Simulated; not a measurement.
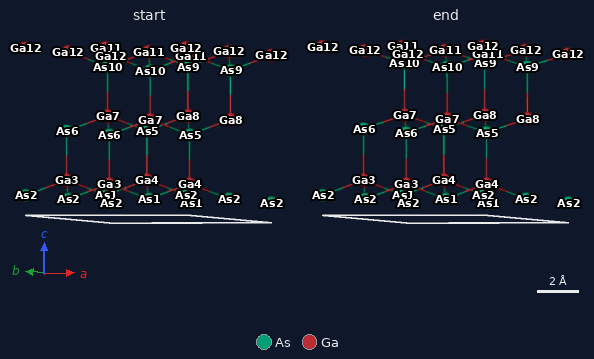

The structure of a slab of composition GaAs (cut from the F-43m phase) before (left) and after (right) a constrained relaxation, at one scale.

A ball-and-stick model of the 1 × 2 repeat of the cell, outlined in the plane, without the vacuum, seen from a free direction.

Case: lower part held, upper part relaxed from the bulk's places. The slab is the (1 1 1) face of GaAs. 4 atoms are held fixed.

These are results of DFT PBEsol, scalar-relativistic, plane waves, PAW, not measurements. (plane-wave cutoff 420 eV; k-point mesh 5 × 9 × 1; occupations gaussian; smearing width 0.05 eV; no spin polarisation; dipole correction; atoms relaxed in a fixed cell; force threshold 0.02 eV/Å; at most 90 steps)

**Summarise the run.**

The largest moves, 0.18 Å, are those of As9 and As10. As9 goes along the normal (+c). By element the largest moves are As 0.18 Å, Ga 0.07 Å. The cell doesn't change. Some distances before and after: Ga7–As10 2.450 → 2.587 Å, Ga3–As6 2.450 → 2.563 Å, As10–Ga11 2.450 → 2.414 Å, As10–Ga12 2.450 → 2.416 Å. Bond angles that change, for instance: Ga11–As9–Ga12 109.5° → 111.9°, As9–Ga11–As10 109.5° → 111.9°, Ga8–As9–Ga11 109.5° → 107.1°. Over 3 geometry steps the energy falls by 0.150 eV per cell of the calculation. Largest force component left free by the constraints: 0.81 eV/Å at the start, 0.011 eV/Å at the end. The run took 2.8 min on 4 threads of Intel(R) Xeon(R) Platinum 8259CL CPU @ 2.50GHz (Skylake/Cascade Lake), on a shared host, peak memory 2.3 GiB.
